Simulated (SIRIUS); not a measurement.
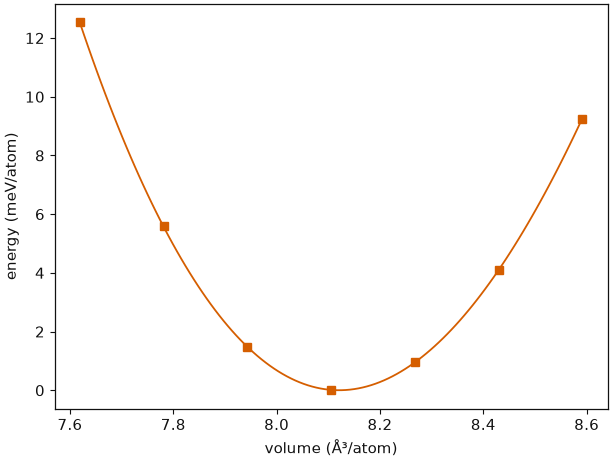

Plotted: energy against volume.

Computed with SIRIUS 7.12.0: all-electron LAPW DFT, no spin polarisation; energies at scaled volumes of the given cell, shape and fractions fixed, counted from the fit's minimum, third-order Birch-Murnaghan fit. Level: RPBE.

For which of these solids was it computed?
A. Be, P6_3/mmc (No. 194)
B. Y, P6_3/mmc (No. 194)
C. Hf, P6_3/mmc (No. 194)

A, Be: energy from 0.01 meV/atom to 12.54 meV/atom, V0 8.121 Å³/atom, B0 118 GPa. The others give: Y, energy from 0.10 meV/atom to 38.79 meV/atom, V0 34.16 Å³/atom, B0 38.3 GPa; Hf, energy from 0.46 meV/atom to 67.23 meV/atom, V0 23.1 Å³/atom, B0 102 GPa.

For Be, limits of the calculation: the atomic fractions, and in a volume scan the shape, are frozen while scaling, which makes layered, chain and framework solids too stiff.

For Hf, limits of the calculation: the atomic fractions, and in a volume scan the shape, are frozen while scaling, which makes layered, chain and framework solids too stiff.

For Y, limits of the calculation: the atomic fractions, and in a volume scan the shape, are frozen while scaling, which makes layered, chain and framework solids too stiff.

Time and hardware: 3 timed runs behind this (RPBE equation of state; inputs of 2 atoms) took 2.2 to 7.4 min of wall time each, on one thread of Arm Neoverse V1 or Arm Neoverse V2. The hosts were shared with other jobs, which can slow a run.
